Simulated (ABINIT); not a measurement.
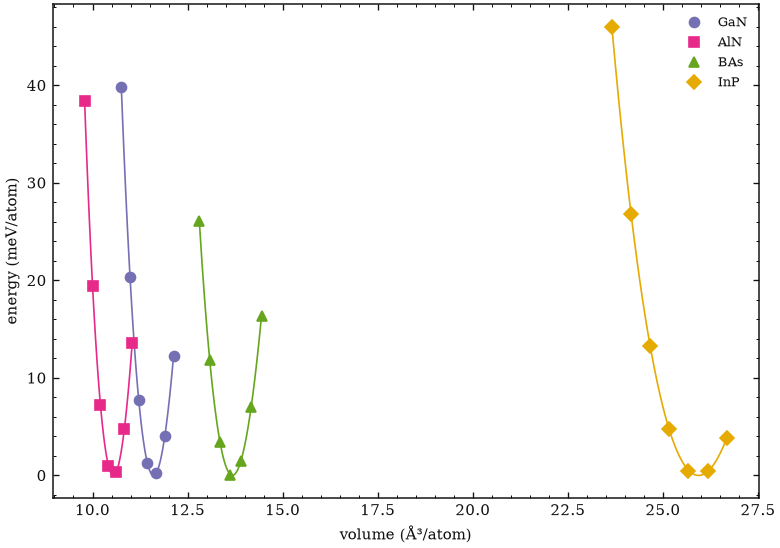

Method: plane-wave DFT, no spin polarisation; energies at scaled volumes of the given cell, shape and fractions fixed, counted from the fit's minimum, third-order Birch-Murnaghan fit (ABINIT 10.8.3). Level: PBE with D3.

| setting | value |
| --- | --- |
| occupations | Fermi–Dirac |
| smearing width | 0.05 eV |
| potentials | JTH PAW PBE v2.0 |

**Figure.** Energy against volume, with one curve for each compound, for AlN, BAs, GaN and InP (all in space group F-43m (No. 216)).

Settings that differ: GaN: wave cutoff 680 eV, k mesh 10×10×10; AlN: wave cutoff 680 eV, k mesh 10×10×10; BAs: wave cutoff 408 eV, k mesh 10×10×10; InP: wave cutoff 544 eV, k mesh 8×8×8.

The fitted equilibrium volumes, smallest first, are AlN 10.548, GaN 11.604, BAs 13.679, InP 25.939 Å³/atom. The fitted bulk moduli, smallest first, are InP 61.7, BAs 134.7, GaN 178.9, AlN 201.5 GPa.

Caveats: pressures at fixed basis lie under the slope of the energies; the cutoff is too low for a sound stress, which is left out (GaN, AlN, InP).

Run times: 4 timed runs behind this (PBE+D3 equation of state; inputs of 2 atoms) took 51 s to 1.9 min of wall time each, on one thread of Arm Neoverse V1 or Arm Neoverse V2. Launch command: `abinit run.abi > log 2>&1`. The hosts were shared, so the times are rough.
